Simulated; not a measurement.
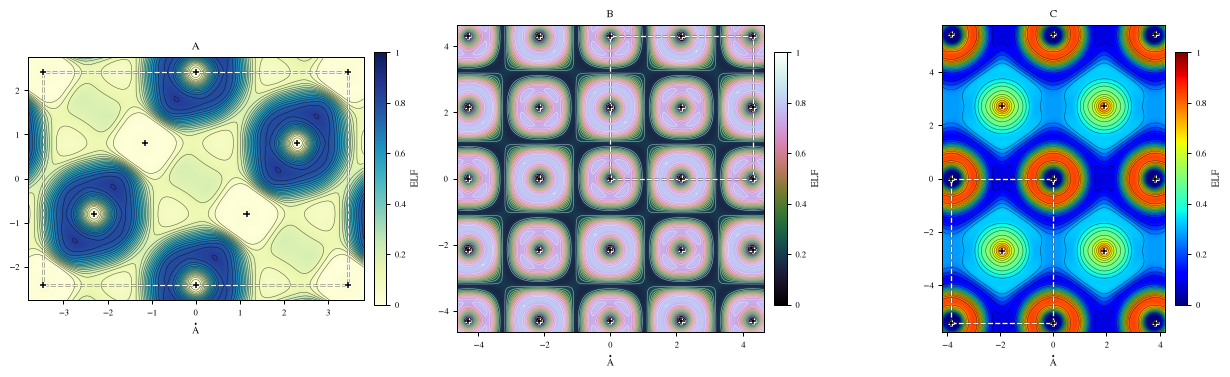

The electron localisation function of 3 systems, each on a plane through atoms (crosses mark nuclei in the plane).

Theory: DFT, LDA, PAW with the program's default frozen-core files, scalar-relativistic.

System 1: AlN, the (110) plane of the conventional cell. Space group R-3m; changed on purpose from its base cell (equal xy, yz and zx shear strains of +1 %, PAW files); computed pressure about 12 GPa in this cell.

System 2: LaHg, the (101̄) plane of the conventional cell. Space group Pm-3m; computed without spin polarisation.

```cif
data_structure
_symmetry_space_group_name_H-M 'P 1'
_symmetry_Int_Tables_number 1
_cell_length_a 3.8370
_cell_length_b 3.8370
_cell_length_c 3.8370
_cell_angle_alpha 90.000
_cell_angle_beta 90.000
_cell_angle_gamma 90.000
_cell_volume 56.49
loop_
_atom_site_label
_atom_site_type_symbol
_atom_site_fract_x
_atom_site_fract_y
_atom_site_fract_z
_atom_site_occupancy
La1 La 0.50000 0.50000 0.50000 1
Hg1 Hg 0.00000 0.00000 0.00000 1
```

System 3: NbN, the (001) plane of the conventional cell. Space group Fm-3m; computed pressure about 15 GPa in this cell.

Which map belongs to which system?

Panel A is system 1, AlN: the plane holds Al and N. Al–N (1.98 Å): the ELF peaks at about 0.85 in the valence shell of N, 0.7 Å from its nucleus, and is about 0.80 at the midpoint. Panel B is system 3, NbN: the plane holds Nb and N. Nb–N (2.15 Å): the ELF peaks at about 0.80 in the valence shell of N, 0.6 Å from its nucleus, and drops to about 0.15 between the two atoms; no shared electron pair shows on this line. Panel C is system 2, LaHg: the plane holds La and Hg. La–Hg (3.32 Å): the ELF is about 0.15 at the midpoint (no localised pair shows between them).

Cost: 3 timed runs behind this (inputs of 2 atoms) took 2.6 to 14 s of wall time each, on one thread of Arm Neoverse N1 or Arm Neoverse V2. Launch command: `dft run input.yaml --threads 1 --pin off --max-ram 3072MiB --backend cpu --events-out ev --progress --plain --runs-dir out`. The hosts were shared, so the times are rough. The program was a development build.
